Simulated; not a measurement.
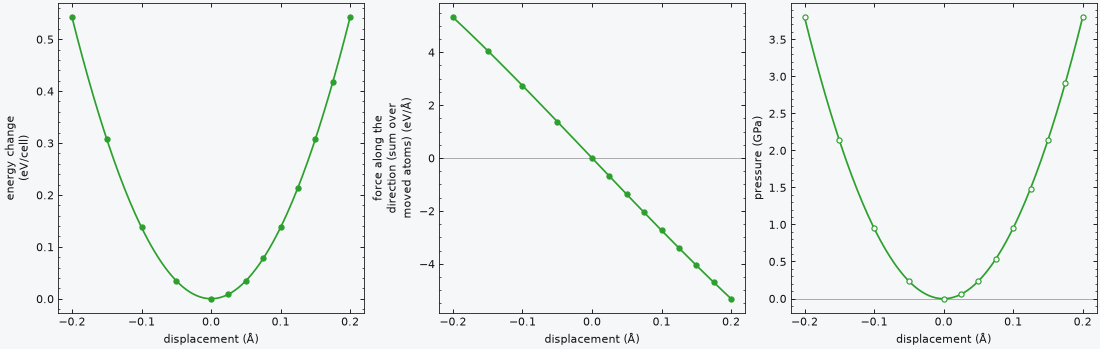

The plot gives the computed energy change, force along the direction (sum over moved atoms) and pressure against displacement for WN₂, space group P6_3/mmc (No. 194).

Starting cell:
```xyz
6
Lattice="2.9015 0.0000 0.0000 -1.4508 2.5128 0.0000 0.0000 0.0000 7.7396" Properties=species:S:1:pos:R:3 pbc="T T T"
W     0.0000    1.6752    5.8047
W     1.4508    0.8376    1.9349
N     0.0000    0.0000    7.0420
N     0.0000    0.0000    0.6976
N     0.0000    0.0000    3.1722
N     0.0000    0.0000    4.5674
```

How it was computed, with an electronic-structure code: one atom of a crystal moved along a line, all else fixed, by plane-wave density functional theory with PAW datasets, free energies less that of the undisturbed cell, pressure positive in compression; scalar-relativistic. Level: PBEsol, no spin polarisation.

```json
{"setting": "wave cutoff", "value": "420 eV"}
{"setting": "k mesh", "value": "12×12×4"}
{"setting": "occupations", "value": "Gaussian"}
{"setting": "smearing width", "value": "0.05 eV"}
{"setting": "k shift", "value": "(0, 0, 0) (mesh steps)"}
{"setting": "start", "value": "relaxed"}
{"setting": "moved atom", "value": "1"}
{"setting": "direction", "value": "(1, 0, 0) (Cartesian unit vector)"}
```

The points at displacement −0.15, −0.05, 0.1 and 0.2 follow from computed ones by symmetry.

Is the given structure stable along this path?

Answer. Yes: the energy rises on both sides of the starting structure, which is therefore a minimum along this path.

How does the force along the direction (sum over moved atoms) vary with displacement?

Answer. It falls from 5.3 eV/Å at displacement −0.200 Å to −5.3 eV/Å at 0.200 Å, and changes sign near 0.000 Å.

Read off the course of the pressure.

Answer. It goes from 3.798 GPa at displacement −0.200 Å to 3.798 GPa at 0.200 Å, not monotonically, with a low of −0.003 GPa at 0.000 Å.

What does the calculation give for the harmonic force constant k (E = k x²/2 near the start)?

Answer. 27.6 eV/Å².

Timing: 9 of the runs behind this (PBEsol single point; inputs of 6 atoms) took 4.4 to 38 s of wall time each (median 24 s), on one thread of Intel Xeon Platinum 8375C (Ice Lake). Launch command: `dft run input.yaml --threads 1 --pin off --max-ram 2560MiB --backend cpu --events-out ev --progress --plain --runs-dir out`. The hosts were shared, so the times are rough. The program was a development build.
